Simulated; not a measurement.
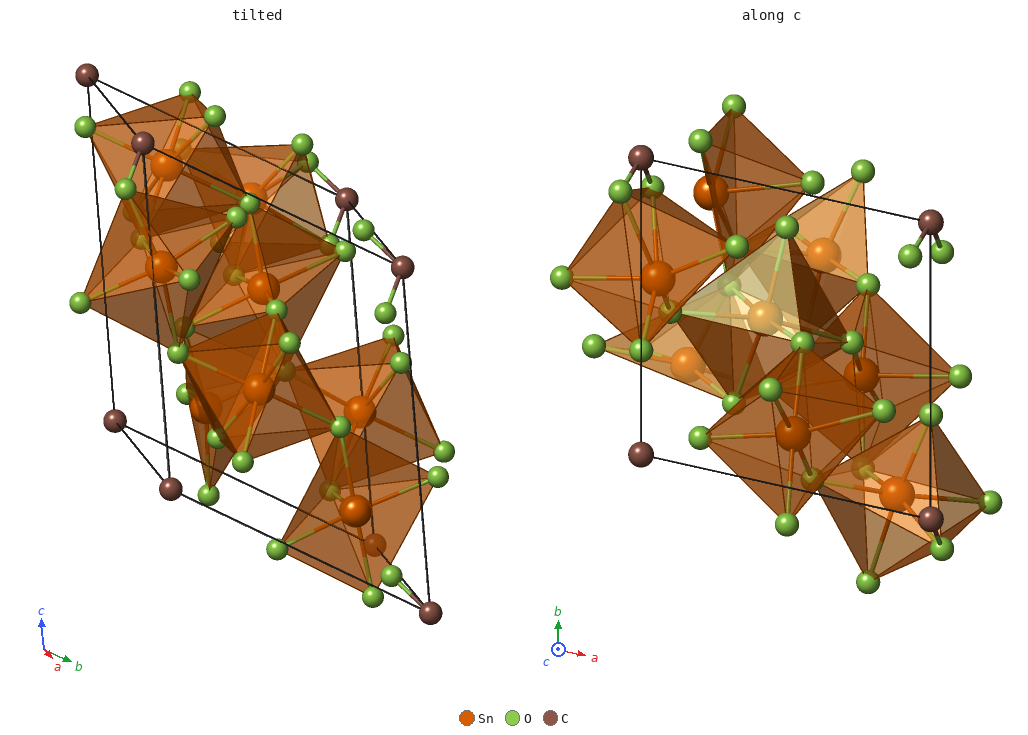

A polyhedral rendering, viewed slightly off an axis and along the c axis. Lines trace the edges of the simulation cell. Some atoms of the next cells are drawn as well.

Sn8CO16, a = 6.83 Å, b = 6.83 Å, c = 8.08 Å, α = 114.99°, β = 114.99°, γ = 90.02°.

Theory: DFT PBE, scalar-relativistic, plane waves, PAW. Numerical settings: plane waves up to 420 eV, k-points on a 3×3×3 grid, Gaussian smearing of 0.01 eV, no spin polarisation.

> Is it conducting or gapped at this level?

A semiconductor at this level, with a gap of 0.46 eV on the k-mesh (the true edges may lie between mesh points, so the gap can be somewhat smaller).

Origin of the cell: a structure listed in the Materials Project, repeated into a supercell with a point defect put in. The atoms were relaxed in a fixed cell with the program, DFT PBE, scalar-relativistic, plane waves, PAW.

Cost: the PBE relaxation behind this (25 atoms in its input) took 11 min (wall time) on 4 threads of Arm Neoverse V1, with a peak memory of 1.4 GiB. The host was shared, and the program was a development build.
